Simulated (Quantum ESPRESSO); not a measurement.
System: PdAg, space group R-3m (No. 166), 2 atoms in the primitive cell.

```cif
data_structure
_symmetry_space_group_name_H-M 'P 1'
_symmetry_Int_Tables_number 1
_cell_length_a 4.9128
_cell_length_b 4.9128
_cell_length_c 4.9128
_cell_angle_alpha 33.405
_cell_angle_beta 33.405
_cell_angle_gamma 33.405
_cell_volume 32.00
loop_
_atom_site_label
_atom_site_type_symbol
_atom_site_fract_x
_atom_site_fract_y
_atom_site_fract_z
_atom_site_occupancy
Ag1 Ag 0.00000 0.00000 0.00000 1
Pd1 Pd 0.50000 0.50000 0.50000 1
```

Level of theory: r2SCAN, SG15 PBE 1.2, no spin polarisation, no spin-orbit coupling, 8×8×8 k mesh, 952 eV cutoff, Fermi-Dirac smearing of 0.05 eV; code Quantum ESPRESSO 7.5.

What does the calculation give for the electronic structure? The path is Γ–L–B1|B–Z–Γ–X|Q–F|P1–Z|L–P.

A metal: 3 bands cross the Fermi level along this path. Bands cross the Fermi level on Γ–L, L–B1, B–Z, Z–Γ, Γ–X, Q–F and P1–Z, and not on L–P. At Γ the nearest levels lie 0.55 eV below and 0.87 eV above the Fermi level.

The k mesh is coarse. The potentials were made for another functional. The cell comes from a database of computed structures, and whether it is the stable form of this composition wasn't checked. Bands are joined in order of energy, so crossings between the computed points show as kinks or gaps. In reduced coordinates of the cell that was run, L is (0.5, 0, 0), B1 is (0.5, 0.187, −0.187), B is (0.813, 0.5, 0.187), Z is (0.5, 0.5, 0.5), X is (0.344, 0, −0.344), Q is (0.656, 0.344, 0), F is (0.5, 0.5, 0), P1 is (0.656, 0.656, 0.187) and P is (0.813, 0.344, 0.344).

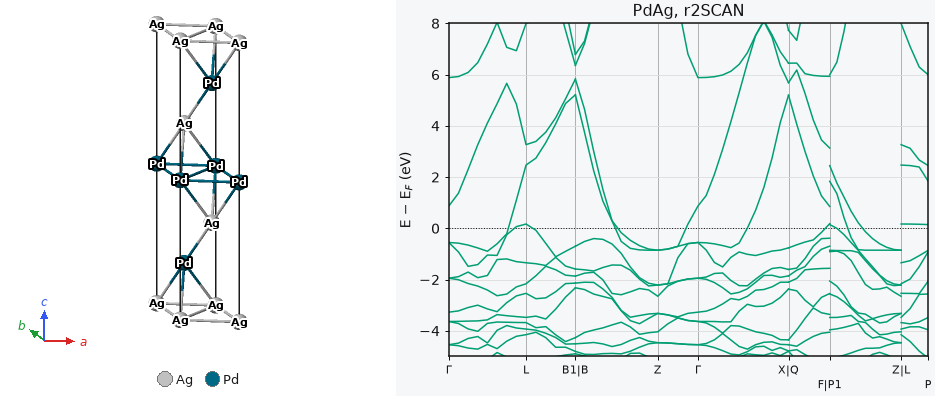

Band structure, beside the structure. Energies are counted from the Fermi level.

The r2SCAN band structure behind this (2 atoms in its input) took 40 min of wall time on one thread of Arm Neoverse V2. The host was shared with other jobs.
